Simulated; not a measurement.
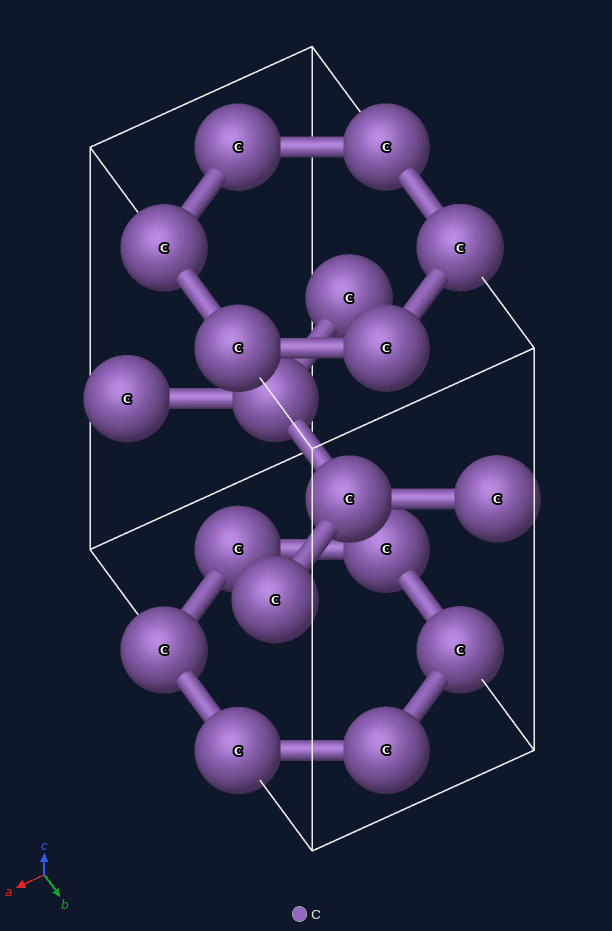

Structure drawing (ball-and-stick), viewed along [111]. Thin lines show the conventional unit cell, with boundary atoms drawn in all their periodic places.

Cell dimensions are a = 2.45 Å, b = 4.24 Å, c = 6.20 Å, α = 90.00°, β = 90.00°, γ = 90.00°.

Q: How many atoms are there in one cell?

A: 8 (carbon), counting shared atoms by their share.

Q: What lattice type does the structure have?

A: Face-centred orthorhombic.

Q: What is C bonded to?

A: Three C in a trigonal planar arrangement at about 1.4 Å.

Q: Describe the connectivity.

A: The contacts within bonding distance build C layers parallel to (001).

The structure comes from a structure listed in the Materials Project. The cell was then strained or its atoms displaced on purpose. It went into a calculation with the program.

Time and hardware: the PBEsol phonon run behind this took 72 s on one thread of Arm Neoverse V1, with a peak memory of 0.94 GiB. The host was shared with other jobs. The program was a development build.
